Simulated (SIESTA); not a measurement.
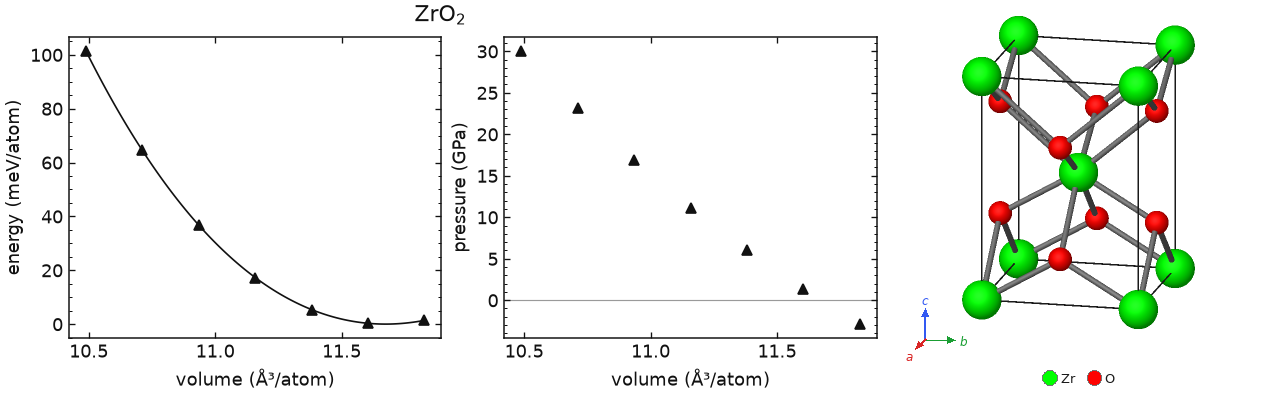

The figure shows the energy and pressure against volume for ZrO₂, space group P4_2/nmc (No. 137). The conventional cell is drawn beside the plot.

Starting cell:
```yaml
crystal:
  lattice:
    - [3.59610, 0.00000, 0.00000]
    - [0.00000, 3.59610, 0.00000]
    - [0.00000, 0.00000, 5.17700]
  atoms:
    - { symbol: Zr, position: [0.50000, 0.50000, 0.50000] }
    - { symbol: Zr, position: [0.00000, 0.00000, 0.00000] }
    - { symbol: O, position: [0.50000, 0.00000, 0.79700] }
    - { symbol: O, position: [0.50000, 0.00000, 0.29700] }
    - { symbol: O, position: [0.00000, 0.50000, 0.70300] }
    - { symbol: O, position: [0.00000, 0.50000, 0.20300] }
```

Calculation (SIESTA 5.4.2): DFT in numerical atomic orbitals with pseudopotentials, no spin polarisation; energies at scaled volumes of the given cell, shape and fractions fixed, counted from the fit's minimum, third-order Birch-Murnaghan fit. Level: PBE.

```csv
setting,value
k mesh,7×7×5
occupations,Fermi–Dirac
smearing width,0.05 eV
potentials,"PseudoDojo 0.4 standard, converted to PSML, two zetas on semicore shells"
program settings,"basis DZP, mesh cutoff 800 Ry"
```

How stiff is the solid, and where is its volume at rest?

Answer. A third-order Birch–Murnaghan fit gives V0 = 11.67 Å³/atom, B0 = 225 GPa and B′ = 4.1.

How does the pressure vary with volume?

Answer. It falls from 30.06 GPa at volume 10.49 Å³/atom to −2.88 GPa at 11.83 Å³/atom, and changes sign near 11.68 Å³/atom.

Limits of the calculation: mulliken charges mean little with such far-reaching orbitals; the atomic fractions, and in a volume scan the shape, are frozen while scaling, which makes layered, chain and framework solids too stiff.

The PBE equation of state behind this (6 atoms in its input) took 10 min of wall time on one thread of Intel Xeon 6975P-C (Granite Rapids). The host was shared, so the time is rough.
